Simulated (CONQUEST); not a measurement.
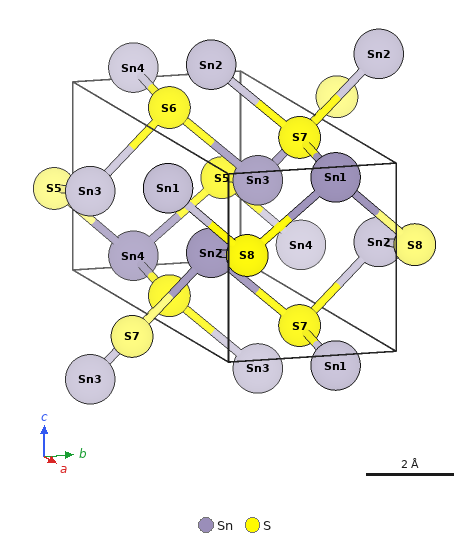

Fig. 1: The structure (ball-and-stick view of the cell of the calculation, set on other vectors, seen slightly off an axis; neighbours outside the cell are drawn fainter; atoms are numbered from 1 in the order of the input). Near neighbours in the crystal (not all of them lie inside the picture): Sn has 3 S at 2.68 to 2.72 Å; S has 3 Sn at 2.68 to 2.72 Å.

## SnS: single-point calculation at one volume of an equation of state

System: SnS (Pnma, 8 atoms in the cell).
Method: Kohn-Sham DFT of a periodic cell, PBE, PseudoDojo NC PBE, no spin polarisation (CONQUEST 1.3).

The structure derives from an entry of the Crystallography Open Database. It belongs to a series of runs on one base structure; here: volume scaled by 1.06.

**What the program printed**
```
Simulation cell dimensions:     7.6821 a0 x     8.3507 a0 x    21.5800 a0

      Atomic coordinates (a0)
         Atom         X         Y         Z  Species
            1    5.7616    7.3503   19.0034        1
            2    1.9205    3.1749   13.3667        1
            3    5.7616    5.1758    8.2134        1
            4    1.9205    1.0004    2.5767        1
            5    5.7616    4.3482    3.2197        2
            6    1.9205    0.1729    7.5703        2
            7    5.7616    8.1778   14.0098        2
            8    1.9205    4.0025   18.3603        2

         Monkhorst-Pack mesh:   7 x   6 x   3 gamma-centred
        This calculation includes non-local pseudopotentials,
         with a maximum core radius of      7.58370955

    Job title: SnS
    Job to be run: static calculation

    Ground state search:
      Support functions represented with PAO basis
      1:1 PAO to SF mapping
      Non-spin-polarised electrons
      Solving for the K matrix using diagonalisation
      Using Fermi-Dirac smearing

    Integration grid size:     40 x   48 x  108

    Integration grid spacing:  0.192 a0 x 0.174 a0 x 0.200 a0

    Number of species:  2
    --------------------------------------------------------
    |   #  mass (au)  Charge (e)  SF Rad (a0)  NSF  Label  |
    --------------------------------------------------------
    |   1    118.710      14.000        7.793    9  Sn     |
    |   2     32.070       6.000        6.394    4  S      |
    --------------------------------------------------------
          SCF tolerance:                 0.00000100
          SCF iterations:               100

    The functional used will be GGA PBE96

           radial cut-off to be used is taken to be max PAO cut-off radius for this species:    7.583710

           greatest ang. mom. for making density from PAOs:  2

           radial cut-off to be used is taken to be max PAO cut-off radius for this species:    6.083497

           greatest ang. mom. for making density from PAOs:  1
    Minimum blocs/proc is     3240. Maximum blocs/proc is     3240
    set_atom_dens: In set_atomic_density, electrons :      80.000000000000
 matrix_size & matrix_size_padH =           52          52

    Screened ion int: energy:    -269.546529873667 Ha

    new_SC_potl: Starting.  Tolerance:  0.10000E-05

    PulayMixSC: Starting Pulay mixing, A_up =  0.500 A_dn =  0.500
    PulayMixSC: Spin non-polarised calculation.
          Harris-Foulkes Energy            :      -359.369730688994878 Ha
          (TS=0 as O(N) or entropic contribution is negligible)
          DFT Total Energy                 :      -359.195426006307457 Ha
          Total number of electrons        :        80.000000000005514
    PulayMixSC: Pulay iteration     1 residual:              0.18497E-02
          Harris-Foulkes Energy            :      -359.292388757411402 Ha
          (TS=0 as O(N) or entropic contribution is negligible)
          DFT Total Energy                 :      -359.278401871346375 Ha
          Total number of electrons        :        80.000039813854301
    PulayMixSC: Pulay iteration     2 residual:              0.56624E-03
          Harris-Foulkes Energy            :      -359.287139228598278 Ha
          (TS=0 as O(N) or entropic contribution is negligible)
          DFT Total Energy                 :      -359.286211826134206 Ha
          Total number of electrons        :        80.000058694382304
    PulayMixSC: Pulay iteration     3 residual:              0.18866E-03
          Harris-Foulkes Energy            :      -359.286726464838125 Ha
          (TS=0 as O(N) or entropic contribution is negligible)
          DFT Total Energy                 :      -359.286648378011762 Ha
          Total number of electrons        :        80.000075115017822
    PulayMixSC: Pulay iteration     4 residual:              0.57698E-04
          Harris-Foulkes Energy            :      -359.286696303529652 Ha
          (TS=0 as O(N) or entropic contribution is negligible)
          DFT Total Energy                 :      -359.286694861351293 Ha
          Total number of electrons        :        80.000081096257219
    PulayMixSC: Pulay iteration     5 residual:              0.66434E-05
          Harris-Foulkes Energy            :      -359.286695747118415 Ha
          (TS=0 as O(N) or entropic contribution is negligible)
          DFT Total Energy                 :      -359.286695583418862 Ha
          Total number of electrons        :        80.000082199175580
    PulayMixSC: Pulay iteration     6 residual:              0.16614E-05
          Harris-Foulkes Energy            :      -359.286695681983645 Ha
          (TS=0 as O(N) or entropic contribution is negligible)
          DFT Total Energy                 :      -359.286695680797493 Ha
          Total number of electrons        :        80.000082204360012
    PulayMixSC: Pulay iteration     7 residual:              0.33702E-06
    PulayMixSC: Reached SCF tolerance of  0.33702E-06 after      7 iterations
      | Number of electrons      =        80.000082
      |* band energy as 2Tr[K.H] =       -52.088802998297417 Ha
      |  screened ion-ion energy =      -269.546529873666827 Ha
      |  Ha correction           =         0.797377894001509 Ha
      |  XC correction           =       -38.448739734976392 Ha
      |* Harris-Foulkes energy   =      -359.286695681983645 Ha
      |* DFT total energy        =      -359.286695680797493 Ha
      |  estimated accuracy      =        -0.000000001186152 Ha

    force: Forces on atoms (Ha/a0)
    force:  Atom   X              Y              Z
    force:     1  -0.0000000000   0.0067565597   0.0141817840
    force:     2  -0.0000000000   0.0067565597  -0.0141817840
    force:     3  -0.0000000000  -0.0067565597   0.0141817840
    force:     4   0.0000000000  -0.0067565597  -0.0141817840
    force:     5  -0.0000000000   0.0084497674  -0.0079323593
    force:     6  -0.0000000000   0.0084497674   0.0079323593
    force:     7  -0.0000000000  -0.0084497674  -0.0079323593
    force:     8  -0.0000000000  -0.0084497674   0.0079323593

    force: Maximum force :        0.01418178(Ha/a0) on atom         2 in z direction
    force: Force Residual:        0.01380389 Ha/a0
    force: Total stress:         -5.91132058     0.00000000     0.00000000 GPa
                             0.00000000    -4.39828991    -0.00000000
                            -0.00000000     0.00000000    -6.93279164
    force: Average pressure:      5.74746738 GPa

    force: Finished force
    get_E_and_F: Change in energy during last step of electronic optimisation:  0.65135E-07

    BIBLIOGRAPHY: Please consider citing the following references in the conquest.bib file

    CONQUEST:         Bowler2002pt, Miyazaki2004, Nakata2020
    Basis:            Bowler2019
    DM:               Bowler:2006xr
    Pseudopotentials: Hamann2013, Bowler2019
    XC functional:    Perdew1996
```

**File coords.dat**
```
    7.6821076933     0.0000000000     0.0000000000
    0.0000000000     8.3507034720     0.0000000000
    0.0000000000     0.0000000000    21.5800366603
8
  0.7500000000   0.8802000000   0.8806000000 1 T T T
  0.2500000000   0.3802000000   0.6194000000 1 T T T
  0.7500000000   0.6198000000   0.3806000000 1 T T T
  0.2500000000   0.1198000000   0.1194000000 1 T T T
  0.7500000000   0.5207000000   0.1492000000 2 T T T
  0.2500000000   0.0207000000   0.3508000000 2 T T T
  0.7500000000   0.9793000000   0.6492000000 2 T T T
  0.2500000000   0.4793000000   0.8508000000 2 T T T
```

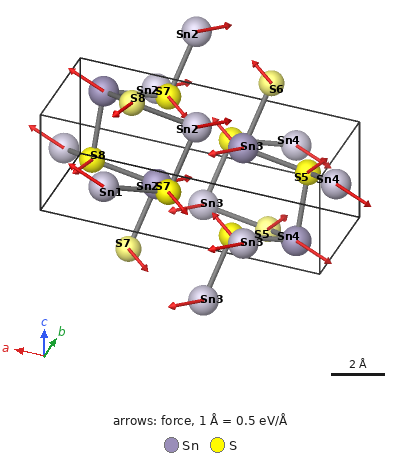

Fig. 2: Forces on the atoms as red arrows (ball-and-stick view of the cell of the calculation, set on other vectors, seen at an oblique angle; neighbours outside the cell are drawn fainter; atoms are numbered from 1 in the order of the input). The largest act on all 4 Sn atoms (0.81 eV/Å); all 4 S atoms (0.60 eV/Å). The geometry is not a stationary point of this energy.

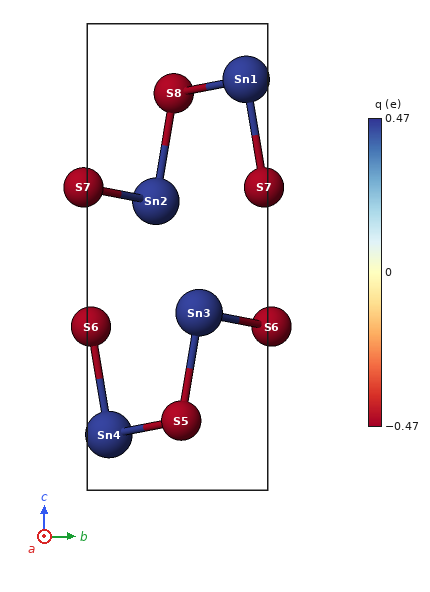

Fig. 3: Mulliken charges, as the colour of each atom (ball-and-stick view of the cell of the calculation, along the a axis; atoms are numbered from 1 in the order of the input). By element: Sn +0.45 and S −0.45 e.

The run was set up as follows.

**Input**
```
IO.Title SnS
IO.Coordinates coords.dat
IO.FractionalAtomicCoords T
IO.Iprint 2
IO.Iprint_init 1
General.NumberOfSpecies 2
General.PseudopotentialType hamann
AtomMove.TypeOfRun static
AtomMove.FullStress T
Grid.PointsAlongX 40
Grid.PointsAlongY 48
Grid.PointsAlongZ 108
DM.SolutionMethod diagon
Diag.MPMesh T
Diag.GammaCentred T
Diag.MPMeshX 7
Diag.MPMeshY 6
Diag.MPMeshZ 3
Diag.kT 0.00183747
minE.SCTolerance 1e-6
SC.MaxIters 100
IO.AtomChargeOutput T
%block ChemicalSpeciesLabel
1 118.710 Sn
2 32.070 S
%endblock
```

Launched with:
```bash
Conquest
```

**Results in brief**

| quantity | value |
| --- | --- |
| outcome | converged |
| space group (tolerance 0.01 Å) | Pnma (62) |
| electrons treated | 80 |
| free energy | −9776.6890 eV |
| Fermi energy | −3.997 eV |
| gap on the k-point mesh | 1.22 eV |
| pressure | 5.75 GPa |
| largest force (length of the vector) | 0.808 eV/Å |
| hardware | 1 thread of AMD EPYC (Zen 3), 200 GiB of memory available, shared host |
| wall time | 33 s |
| peak memory | 0.54 GiB |

**Remarks**

Points of doubt noted for this run: small atomic basis. The cell is under a pressure of 5.7 GPa at this level, so it is not at its equilibrium volume.
